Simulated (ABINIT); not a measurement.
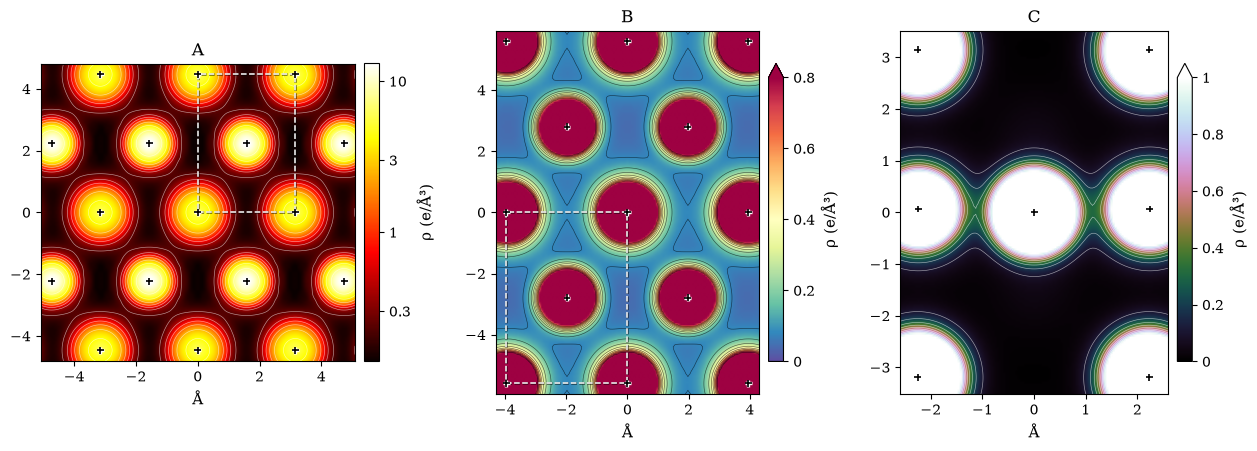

The valence pseudo-density of 3 systems, each on a plane through atoms (crosses mark nuclei in the plane).

These are results of Kohn-Sham DFT of a periodic cell, PBE, JTH PAW PBE v2.0 in ABINIT 10.8.3, not measurements.

System 1: KCaF₃, the (011) plane of the conventional cell. Space group P1; a cell that goes back to a database of computed crystals (as listed there, or changed since), not necessarily the ambient phase.

System 2: ZnAg, the (011) plane of the conventional cell. Space group Pm-3m; computed pressure about 3 GPa in this cell.

```
Ag Zn
1.0
     3.15600    0.00000    0.00000
     0.00000    3.15600    0.00000
     0.00000    0.00000    3.15600
Ag Zn
1 1
Direct
  0.00000 0.00000 0.00000
  0.50000 0.50000 0.50000
```

System 3: SrHg, the (101̄) plane of the conventional cell. Space group Pm-3m.

```
Hg Sr
1.0
     3.95500    0.00000    0.00000
     0.00000    3.95500    0.00000
     0.00000    0.00000    3.95500
Hg Sr
1 1
Direct
  0.00000 0.00000 0.00000
  0.50000 0.50000 0.50000
```

Q: Which map belongs to which system?

A: Panel A is system 2, ZnAg: the plane holds Ag and Zn. Zn–Ag (2.73 Å): ρ is about 0.24 e/Å³ halfway. Panel B is system 3, SrHg: the plane holds Hg and Sr. Sr–Hg (3.43 Å): ρ is about 0.1 e/Å³ halfway. Panel C is system 1, KCaF₃: the plane holds Ca, K and F. Ca–F (2.24 Å): the density is about 0.3 e/Å³ at the midpoint.

Cost: 3 timed runs behind this (PBE single point; inputs of 2 to 5 atoms) took 21 s to 5.2 min of wall time each, on one thread of Arm Neoverse V1 or Arm Neoverse V2. Launch command: `abinit run.abi > log 2>&1`. The hosts were shared with other jobs, which can slow a run.
